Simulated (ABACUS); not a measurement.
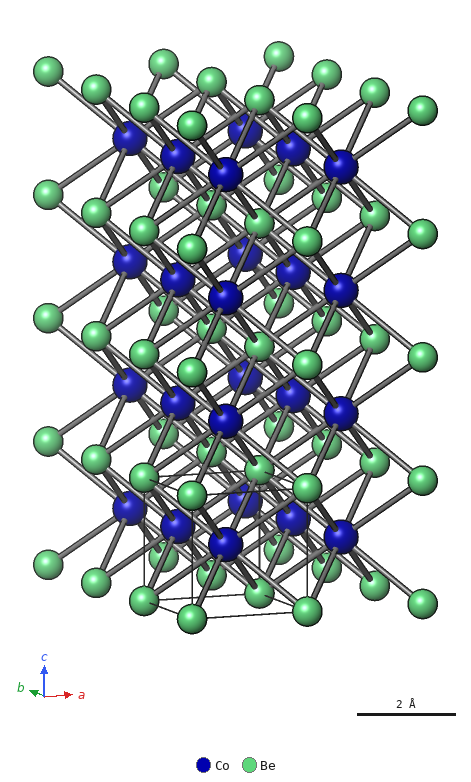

Fig. 1: The structure (ball-and-stick view of the cell of the calculation, repeated 2 × 3 × 4, seen slightly off an axis).

## Single-point calculation at one volume of an equation of state of BeCo (part 1 of 2)

System: BeCo (2 atoms in the cell).
Method: Kohn-Sham DFT of a periodic cell, PBE, PseudoDojo NC SR 0.4.1 PBE standard, spin-polarised (ABACUS 3.10.1).

The structure derives from an entry of the Crystallography Open Database. It belongs to a series of runs on one base structure; here: volume scaled by 0.94.

Output
```
ABACUS v3.10.1

               Atomic-orbital Based Ab-initio Computation at UStc

 ------------------------------------------------------------------------------------

 READING GENERAL INFORMATION
                           global_out_dir = OUT.BeCo/
                           global_in_card = INPUT
                               pseudo_dir = ./
                              orbital_dir =
                                    DSIZE = 4
                                    GSIZE = 1

 READING UNITCELL INFORMATION
                                    ntype = 2
                  lattice constant (Bohr) = 1.88973
              lattice constant (Angstrom) = 1

 READING ATOM TYPE 1
                               atom label = Co
                      L=0, number of zeta = 1
                      L=1, number of zeta = 1
                      L=2, number of zeta = 1
             number of atom for this type = 1
               magnetization of element 1 = 2

 READING ATOM TYPE 2
                               atom label = Be
                      L=0, number of zeta = 1
                      L=1, number of zeta = 1
                      L=2, number of zeta = 1
             number of atom for this type = 1
               magnetization of element 2 = 0

                        TOTAL ATOM NUMBER = 2
DIRECT COORDINATES
    atom                   x                   y                   z     mag                  vx                  vy                  vz
taud_Co1            0.5000000000        0.5000000000        0.5000000000  2.0000        0.0000000000        0.0000000000        0.0000000000
taud_Be1            0.0000000000        0.0000000000        0.0000000000  0.0000        0.0000000000        0.0000000000        0.0000000000

                          Volume (Bohr^3) = 112.266
                             Volume (A^3) = 16.6361

 Lattice vectors: (Cartesian coordinate: in unit of a_0)
              +2.5528                  +0                  +0
                   +0             +2.5528                  +0
                   +0                  +0             +2.5528
 Reciprocal vectors: (Cartesian coordinate: in unit of 2 pi/a_0)
            +0.391727                  -0                  +0
                   -0           +0.391727                  -0
                   +0                  -0           +0.391727
 The esolver type has been set to : ksdft_pw

                PAO radial cut off (Bohr) = 10

 Read in pseudopotential file is Co.upf
                     pseudopotential type = NC
          exchange-correlation functional = PBE
                 nonlocal core correction = 1
                        valence electrons = 17
                                     lmax = 2
                           number of zeta = 4
                     number of projectors = 6
                           L of projector = 0
                           L of projector = 0
                           L of projector = 1
                           L of projector = 1
                           L of projector = 2
                           L of projector = 2
                PAO radial cut off (Bohr) = 10

 Read in pseudopotential file is Be.upf
                     pseudopotential type = NC
          exchange-correlation functional = PBE
                 nonlocal core correction = 0
                        valence electrons = 4
                                     lmax = 1
                           number of zeta = 2
                     number of projectors = 4
                           L of projector = 0
                           L of projector = 0
                           L of projector = 1
                           L of projector = 1
     initial pseudo atomic orbital number = 12
 The readin total magnetization is 2

 SETUP THE ELECTRONS NUMBER
            electron number of element Co = 17
      total electron number of element Co = 17
            electron number of element Be = 4
      total electron number of element Be = 4
            AUTOSET number of electrons:  = 21
                           occupied bands = 11
                                   NBANDS = 16
                                   NLOCAL = 18

%%%%%%%%%%%%%%%%%%%%%%%%%%%%%%%%%%%%%%%%%%%%%%%%%%%%%%%%%%%%%%%%%%%%%%%%%%%%%%%%%%%%%%%%%%%%%%%%%%%%%%%%%%
 Warning: the number of valence electrons in pseudopotential > 9 for Co: [Ar] 3d7 4s2
 Warning: the number of valence electrons in pseudopotential > 2 for Be: [He] 2s2
 Pseudopotentials with additional electrons can yield (more) accurate outcomes, but may be less efficient.
 If you're confident that your chosen pseudopotential is appropriate, you can safely ignore this warning.
%%%%%%%%%%%%%%%%%%%%%%%%%%%%%%%%%%%%%%%%%%%%%%%%%%%%%%%%%%%%%%%%%%%%%%%%%%%%%%%%%%%%%%%%%%%%%%%%%%%%%%%%%%

 SETUP THE PLANE WAVE BASIS
 energy cutoff for charge/potential (unit:Ry) = 388
            fft grid for charge/potential = [ 32, 32, 32 ]
                        fft grid division = [ 1, 1, 1 ]
        big fft grid for charge/potential = [ 32, 32, 32 ]
                                     nbxx = 32768
                                     nrxx = 32768

 SETUP PLANE WAVES FOR CHARGE/POTENTIAL
                    number of plane waves = 14411
                         number of sticks = 717

 PARALLEL PW FOR CHARGE/POTENTIAL
     PROC   COLUMNS(POT)             PW
        1            717          14411
 --------------- sum -------------------
        1            717          14411
                            number of |g| = 193
                                  max |g| = 34.9865
                                  min |g| = 0

----------- Double Check Mixing Parameters Begin ------------
mixing_type: broyden
mixing_beta: 0.4
mixing_gg0: 1
mixing_gg0_min: 0.1
mixing_beta_mag: 1.6
mixing_gg0_mag: 0
mixing_ndim: 8
----------- Double Check Mixing Parameters End ------------

 LATTICE VECTORS: (CARTESIAN COORDINATE: IN UNIT OF A0)
              +2.5528                  +0                  +0
                   +0             +2.5528                  +0
                   +0                  +0             +2.5528
                       right hand lattice = 1
                                   NORM_A = 2.5528
                                   NORM_B = 2.5528
                                   NORM_C = 2.5528
                           ALPHA (DEGREE) = 90
                           BETA  (DEGREE) = 90
                           GAMMA (DEGREE) = 90

 The lattice vectors have been changed (STRU_SIMPLE.cif)

(for optimal symmetric configuration:)
                             BRAVAIS TYPE = 1
                     BRAVAIS LATTICE NAME = 01. Cubic P (simple)
                                    ibrav = 1
                                    IBRAV = 1
                                  BRAVAIS = SIMPLE CUBIC
                       LATTICE CONSTANT A = 2.5528
Original cell was already a primitive cell.
                        ROTATION MATRICES = 48
              PURE POINT GROUP OPERATIONS = 48
                   SPACE GROUP OPERATIONS = 48
                              POINT GROUP = O_h
               POINT GROUP IN SPACE GROUP = O_h

 SETUP K-POINTS
                                    nspin = 2
                   Input type of k points = Monkhorst-Pack(Gamma)
                                   nkstot = 1000
                       right hand lattice = 1
(for reciprocal lattice: )
                             BRAVAIS TYPE = 1
                     BRAVAIS LATTICE NAME = 01. Cubic P (simple)
                                    ibrav = 1
                       right hand lattice = 1
(for k-lattice: )
                             BRAVAIS TYPE = 1
                     BRAVAIS LATTICE NAME = 01. Cubic P (simple)
                                    ibrav = 1
                       right hand lattice = 1
                        ROTATION MATRICES = 48
                               nkstot_ibz = 56
K-POINTS REDUCTION ACCORDING TO SYMMETRY
     IBZ    DIRECT_X    DIRECT_Y    DIRECT_Z  WEIGHT  ibz2bz
       1  0.00000000  0.00000000  0.00000000  0.0010       0
       2  0.10000000  0.00000000  0.00000000  0.0060       1
       3  0.20000000  0.00000000  0.00000000  0.0060       2
       4  0.30000000  0.00000000  0.00000000  0.0060       3
       5  0.40000000  0.00000000  0.00000000  0.0060       4
       6  0.50000000  0.00000000  0.00000000  0.0030       5
       7  0.10000000  0.10000000  0.00000000  0.0120      11
       8  0.20000000  0.10000000  0.00000000  0.0240      12
       9  0.30000000  0.10000000  0.00000000  0.0240      13
      10  0.40000000  0.10000000  0.00000000  0.0240      14
      11  0.50000000  0.10000000  0.00000000  0.0120      15
      12  0.20000000  0.20000000  0.00000000  0.0120      22
      13  0.30000000  0.20000000  0.00000000  0.0240      23
      14  0.40000000  0.20000000  0.00000000  0.0240      24
      15  0.50000000  0.20000000  0.00000000  0.0120      25
      16  0.30000000  0.30000000  0.00000000  0.0120      33
      17  0.40000000  0.30000000  0.00000000  0.0240      34
      18  0.50000000  0.30000000  0.00000000  0.0120      35
      19  0.40000000  0.40000000  0.00000000  0.0120      44
      20  0.50000000  0.40000000  0.00000000  0.0120      45
      21  0.50000000  0.50000000  0.00000000  0.0030      55
      22  0.10000000  0.10000000  0.10000000  0.0080     111
      23  0.10000000  0.10000000  0.20000000  0.0240     112
      24  0.30000000  0.10000000  0.10000000  0.0240     113
      25  0.40000000  0.10000000  0.10000000  0.0240     114
      26  0.50000000  0.10000000  0.10000000  0.0120     115
      27  0.20000000  0.20000000  0.10000000  0.0240     122
      28  0.30000000  0.20000000  0.10000000  0.0480     123
      29  0.40000000  0.20000000  0.10000000  0.0480     124
      30  0.50000000  0.20000000  0.10000000  0.0240     125
[... 26 further k points ...]

                               nkstot now = 56
[... K-POINTS DIRECT COORDINATES: 56 rows ...]

           k-point number in this process = 14
       minimum distributed K point number = 14
[... stars of the k points ...]
                             nks(nspin=2) = 28
                          nkstot(nspin=2) = 112

[... K-POINTS CARTESIAN COORDINATES: 28 rows ...]

[... K-POINTS DIRECT COORDINATES: 28 rows ...]

 SETUP PLANE WAVES FOR WAVE FUNCTIONS
     energy cutoff for wavefunc (unit:Ry) = 97
              fft grid for wave functions = [ 32, 32, 32 ]
                    number of plane waves = 2205
                         number of sticks = 213

 PARALLEL PW FOR WAVE FUNCTIONS
     PROC   COLUMNS(POT)             PW
        1            213           2205
 --------------- sum -------------------
        1            213           2205

 SETUP NONLOCAL PSEUDOPOTENTIALS IN PLANE WAVE BASIS
 Co non-local projectors:
 projector 1 L=0
 projector 2 L=0
 projector 3 L=1
 projector 4 L=1
 projector 5 L=2
 projector 6 L=2
 Be non-local projectors:
 projector 1 L=0
 projector 2 L=0
 projector 3 L=1
 projector 4 L=1
      TOTAL NUMBER OF NONLOCAL PROJECTORS = 26

 Init Non-Local PseudoPotential table :
 Init Non-Local-Pseudopotential done.

                                     npwx = 1839

 Make real space PAO into reciprocal space.
       max mesh points in Pseudopotential = 1001
     dq(describe PAO in reciprocal space) = 0.01
                                    max q = 1186

 number of pseudo atomic orbitals for Co is 4
WARNING: norm of atomic wavefunction # 4 of atomic type Co is 0.999928, renormalized

 number of pseudo atomic orbitals for Be is 2
WARNING: norm of atomic wavefunction # 2 of atomic type Be is 0.999955, renormalized

 -------------------------------------------
 SELF-CONSISTENT
 -------------------------------------------
                                 init_chg = atomic

 PW ALGORITHM --------------- ION=   1  ELEC=   1--------------------------------
 Notice: Threshold on eigenvalues was too large.
 hsover_error=0.21 > DRHO=0.0627181
 Origin diag ethr = 0.01
 New diag ethr = 0.000298657
          total magnetism (Bohr mag/cell) = 0.835844
       absolute magnetism (Bohr mag/cell) = 1.03662
                        nelec for spin up = 10.9179
                      nelec for spin down = 10.0821

 Density error is 0.0635272743056
                          Error Threshold = 0.000298657382865
----------------------------------------------------------
     Energy           Rydberg                 eV
----------------------------------------------------------
 E_KohnSham     -334.0035695063      -4544.3516976254
 E_Harris       -336.4998873388      -4578.3158441662
 E_Fermi        1.2446485948         16.9343128964
----------------------------------------------------------

 PW ALGORITHM --------------- ION=   1  ELEC=   2--------------------------------
          total magnetism (Bohr mag/cell) = 0.391623527443
       absolute magnetism (Bohr mag/cell) = 0.588958427759
                        nelec for spin up = 10.6958117637
                      nelec for spin down = 10.3041882363

 Density error is 0.0351974965494
                          Error Threshold = 0.000302510830026
----------------------------------------------------------
     Energy           Rydberg                 eV
```

Command: `OMP_NUM_THREADS=1 mpirun -np 4 abacus > log`.
